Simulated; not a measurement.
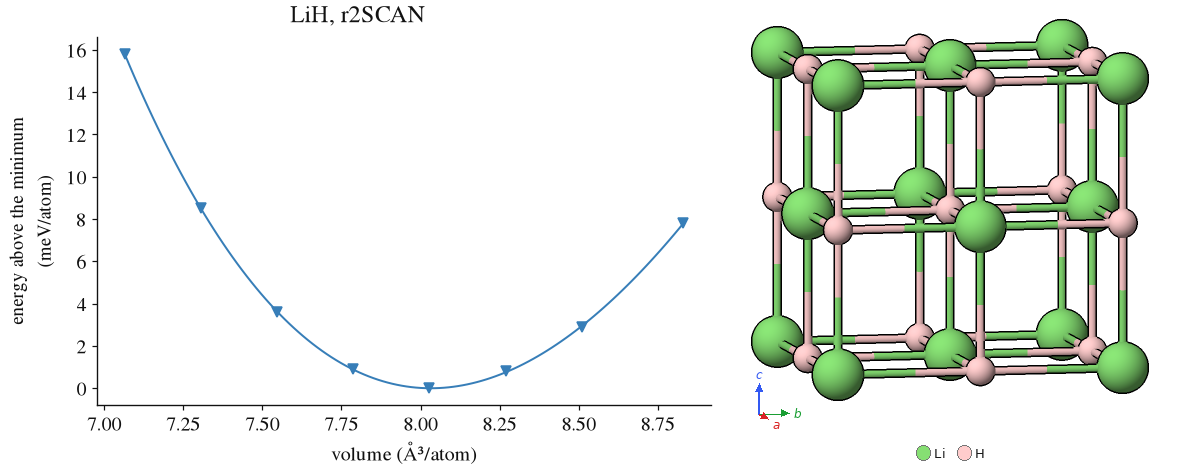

Plotted: energy above the minimum against volume for LiH, space group Fm-3m (No. 225). The conventional cell is drawn beside the plot.

Structure:
```yaml
crystal:
  lattice:
    - [0.00000, 2.00233, 2.00233]
    - [2.00233, 0.00000, 2.00233]
    - [2.00233, 2.00233, 0.00000]
  atoms:
    - { symbol: Li, position: [0.00000, 0.00000, 0.00000] }
    - { symbol: H, position: [0.50000, 0.50000, 0.50000] }
```

How it was computed, with an electronic-structure code: third-order Birch-Murnaghan fit to density functional energies at scaled volumes of the given relaxed cell, shape and atoms relaxed at each volume (as far as symmetry leaves them free); energies count from the fitted minimum; plane waves with PAW datasets, Γ-centred k mesh. Level: r2SCAN, no spin polarisation.

wave cutoff 500 eV; k mesh 10×10×10; occupations Gaussian; smearing width 0.02 eV.

This calculation gives: equilibrium volume 8.03 Å³/atom and bulk modulus 36.2 GPa.

Now H is replaced by Cl on all its sites, which gives LiCl in the same structure. The second calculation uses k mesh 8×8×8. Predict the effect.

The equilibrium volume rises from 8.03 to 16.70 Å³/atom (+108 %) and the bulk modulus falls from 36.2 to 34.8 GPa (−3.9 %).

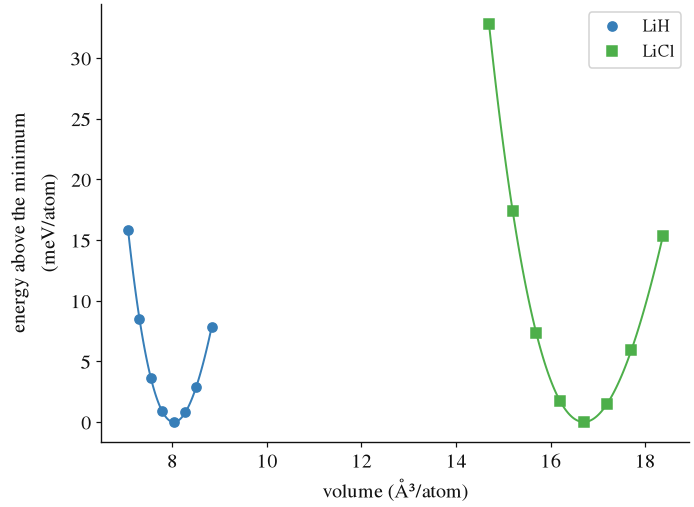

The two results together.

V0 and the bulk modulus come from third-order Birch–Murnaghan fits.

Wall time of the runs with 2 atoms in the input, where recorded: r2SCAN single point (14 runs), 1.2 to 11 s each on one thread; r2SCAN cell relaxation (2 runs), 4.4 to 8.2 s each on 1 to 2 threads. They ran on various Arm Neoverse and Intel Xeon processors. This isn't a like-for-like benchmark. The hosts were shared, and the program was a development build.
